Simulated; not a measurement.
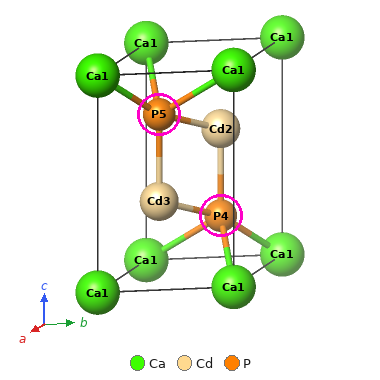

The system is CaCd2P2 (P-3m1, No. 164; 5 atoms in the cell); the picture shows the reference structure. 
- The energy is mapped over a free internal coordinate and the cell.
- The first coordinate is: shift of P4 along [0 0 1] of the conventional cell, Cartesian (0 0 1), its symmetry partners moved as symmetry demands (measured in the relaxed cell); the second: volume per atom at fixed shape.
- Nothing is relaxed (all other coordinates fixed).
- The scan uses a 7 × 7 grid.
- Points are written as (first, second).
- Energies: meV/atom, counted from the lowest grid point.
- Method: DFT LDA, scalar-relativistic, plane waves, PAW. Settings: cutoff 420 eV, k-mesh 9×9×4 in the order of the run's cell vectors, gaussian smearing 0.05 eV, no spin polarisation.

Its coordinates:

```yaml
crystal:
  lattice:
    - [4.19901, 0.00000, 0.00000]
    - [-2.09951, 3.63645, 0.00000]
    - [0.00000, 0.00000, 6.83470]
  atoms:
    - { symbol: Ca, position: [0.00000, 0.00000, 0.00000] }
    - { symbol: Cd, position: [0.33333, 0.66667, 0.63847] }
    - { symbol: Cd, position: [0.66667, 0.33333, 0.36153] }
    - { symbol: P, position: [0.33333, 0.66667, 0.23760] }
    - { symbol: P, position: [0.66667, 0.33333, 0.76240] }
```

Range: shift of P4 along [0 0 1] of the conventional cell, Cartesian (0 0 1), its symmetry partners moved as symmetry demands (measured in the relaxed cell) from −0.400 to 0.400 Å; volume per atom at fixed shape from 19.20 to 22.54 Å³.

**What will the energy surface look like?**

The lowest grid point is at (0.000 Å, 20.87 Å³). No other kind of well shows on this grid. The highest grid point, (0.400 Å, 19.20 Å³), lies 443 meV/atom above the lowest. Round the minimum the valley is somewhat tilted: raising the first coordinate shifts the best value of volume per atom at fixed shape upwards (coupling k₁₂/√(k₁₁k₂₂) about −0.3).

```tsv
second ↓, first →	−0.400	−0.267	−0.133	0.000	0.133	0.267	0.400
22.54	247	138	63	27	38	104	237
21.99	231	120	45	13	29	103	249
21.43	220	107	33	3	26	109	268
20.87	214	100	26	0	29	122	295
20.32	214	98	26	4	39	144	333
19.76	221	104	33	15	59	175	381
19.20	237	119	49	37	89	218	443
```

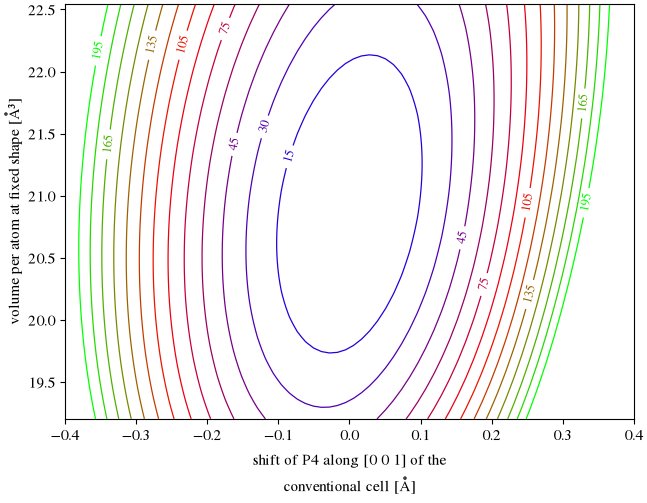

The picture shows contour lines labelled in meV/atom (none above 195). Between grid points the surface is interpolated.

Each point was launched as `dft run input.yaml --threads 1 --pin off --max-ram 2048MiB --backend cpu --events-out ev --progress --plain --runs-dir out`. The whole map (49 points run) took 4.7 min on 1 thread of Intel(R) Xeon(R) Platinum 8375C CPU @ 2.90GHz (Ice Lake) (shared host).
